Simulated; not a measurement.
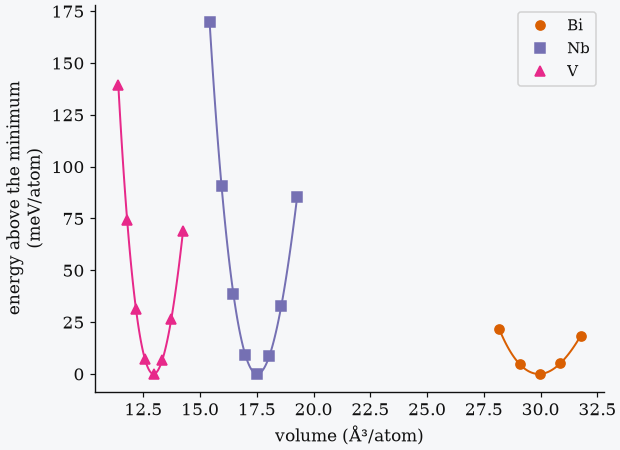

The figure shows the energy above the minimum against volume, with one curve for each element, for Bi, Nb and V (all in space group Im-3m (No. 229)).

Calculation: third-order Birch-Murnaghan fit to density functional energies at scaled volumes of the given relaxed cell, shape and atoms relaxed at each volume (as far as symmetry leaves them free); energies count from the fitted minimum; plane waves with PAW datasets, Γ-centred k mesh. Level: PBEsol, no spin polarisation.

- wave cutoff: 420 eV
- occupations: Gaussian
- smearing width: 0.1 eV

Settings that differ: Bi: k mesh 16×16×16; Nb: k mesh 18×18×18; V: k mesh 20×20×20.

Q: Order the curves by fitted equilibrium volume, smallest first.

A: V 12.95, Nb 17.52, Bi 29.92 Å³/atom.

Q: Order the curves by fitted bulk modulus, smallest first.

A: Bi 59, Nb 179, V 197 GPa.

Time and hardware: 21 of the runs behind this took 1.2 to 19 s of wall time each (median 4.7 s), on 1 to 4 threads of various AMD EPYC, Arm Neoverse and Intel Xeon processors. The hosts were shared, so the times are rough. The program was a development build.
